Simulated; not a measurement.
Consider NaMg15O16 (cell with a defect).

The calculation's input:

```
crystal:
  lattice:
    - [4.2535896649, -4.2535896649, 4.2535896649]
    - [-4.2535896649, 4.2535896649, 4.2535896649]
    - [-4.2535896649, -4.2535896649, -4.2535896649]
  atoms:
    - { symbol: Na, position: [0.25, 0.75, 0.0], spin: 0.143 }
    - { symbol: Mg, position: [0.5, 0.75, 0.75] }
    - { symbol: Mg, position: [0.75, 0.75, 0.5] }
    - { symbol: Mg, position: [0.0, 0.0, 1.0] }
    - { symbol: Mg, position: [0.25, 0.0, 0.75] }
    - { symbol: Mg, position: [0.0, 0.75, 0.25] }
    - { symbol: Mg, position: [0.75, 0.25, 0.0] }
    - { symbol: Mg, position: [0.5, 0.0, 0.5] }
    - { symbol: Mg, position: [0.75, 0.0, 0.25] }
    - { symbol: Mg, position: [0.0, 0.25, 0.75] }
    - { symbol: Mg, position: [0.5, 0.5, 0.0] }
    - { symbol: Mg, position: [0.25, 0.25, 0.5] }
    - { symbol: Mg, position: [0.75, 0.5, 0.75] }
    - { symbol: Mg, position: [0.5, 0.25, 0.25] }
    - { symbol: Mg, position: [0.0, 0.5, 0.5] }
    - { symbol: Mg, position: [0.25, 0.5, 0.25] }
    - { symbol: O, position: [0.25, 0.0, 0.25], spin: 0.143 }
    - { symbol: O, position: [0.5, 0.0, 0.0], spin: 0.143 }
    - { symbol: O, position: [0.75, 0.0, 0.75] }
    - { symbol: O, position: [0.0, 0.25, 0.25] }
    - { symbol: O, position: [0.25, 0.25, 0.0] }
    - { symbol: O, position: [0.0, 0.0, 0.5] }
    - { symbol: O, position: [0.75, 0.5, 0.25] }
    - { symbol: O, position: [0.5, 0.25, 0.75] }
    - { symbol: O, position: [0.75, 0.25, 0.5] }
    - { symbol: O, position: [0.0, 0.5, 0.0], spin: 0.143 }
    - { symbol: O, position: [0.5, 0.75, 0.25], spin: 0.143 }
    - { symbol: O, position: [0.25, 0.5, 0.75], spin: 0.143 }
    - { symbol: O, position: [0.75, 0.75, 0.0] }
    - { symbol: O, position: [0.5, 0.5, 0.5] }
    - { symbol: O, position: [0.0, 0.75, 0.75], spin: 0.143 }
    - { symbol: O, position: [0.25, 0.75, 0.5] }
  host:
    lattice:
      - [0.0, 2.1267948325, 2.1267948325]
      - [2.1267948325, 0.0, 2.1267948325]
      - [2.1267948325, 2.1267948325, 0.0]
    atoms:
      - { symbol: Mg, position: [0.0, 0.0, 0.0] }
      - { symbol: O, position: [0.5, 0.5, 0.5] }
basis:
  ecutwfc: 420
  xc_grid: 2
kpoints:
  mp_grid: { grid: [2, 2, 2], shift: [0.5, 0.5, 0.5] }
hamiltonian:
  xc: pbe
scf:
  occupations: { method: gaussian, width: 0.02 }
  lower_state_search: "off"
output:
  forces: true
  stress: false
  eigenvalues: true
  populations: true
  charged_corrections:
    defect_position: [0.25, 0.75, 0.0]
    epsilon: [[11.1919, 0.0, 0.0], [0.0, 11.1919, 0.0], [0.0, 0.0, 11.1919]]
  write_density: true
  write_potential: true
  elf: true
  volumetric_format: npy
magnetization:
  spin_polarized: true
relax:
  adjacent_minimum: "off"
  f_tol: 0.03
  max_steps: 40
```

Command:

```sh
dft run input.yaml --threads 8 --pin off --max-ram 16384MiB --backend cpu --events-out ev --progress --plain --runs-dir out
```

The fields are those of the run's last geometry, not of the input's.

Spin-polarised.

Theory: DFT PBE, scalar-relativistic, plane waves, PAW.

**Predict the valence pseudo-density and electron localisation function between the atoms.**

Mg–O (2.02 Å): the density is about 0.4 e/Å³ at the midpoint; the ELF peaks at about 0.85 in the valence shell of O, 0.6 Å from its nucleus, and is about 0.35 at the midpoint.
Na–O (2.23 Å): ρ at the midpoint is about 0.23 e/Å³; the ELF peaks at about 0.85 in the valence shell of O, 0.6 Å from its nucleus, and is about 0.10 at the midpoint: no shared electron pair shows on this line.
Mg–O (2.13 Å): ρ at the midpoint is about 0.32 e/Å³; the ELF peaks at about 0.85 in the valence shell of O, 0.6 Å from its nucleus, and is about 0.30 at the midpoint.

**Does the calculation give a band gap?**

It has no gap at the Fermi level at this level of theory.

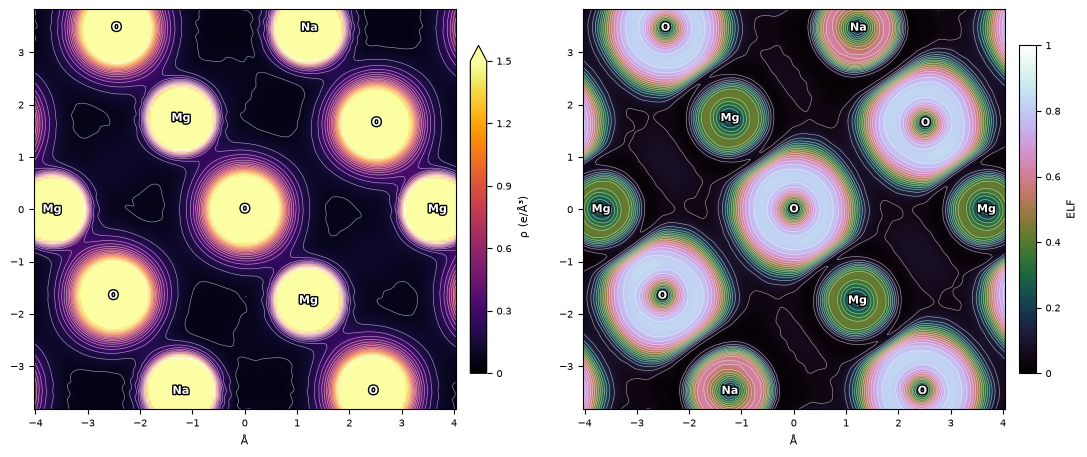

Computed valence pseudo-density and electron localisation function on the (101̄) plane of the calculation cell, in this order. 

The density is the valence pseudo-density of a PAW calculation; it isn't the true density close to the nuclei.

Cost: the PBE relaxation behind this (32 atoms in its input) took 12 s of wall time on 8 threads of Arm Neoverse V2, with a peak memory of 1.1 GiB. The machine was shared, and the program was a development build.
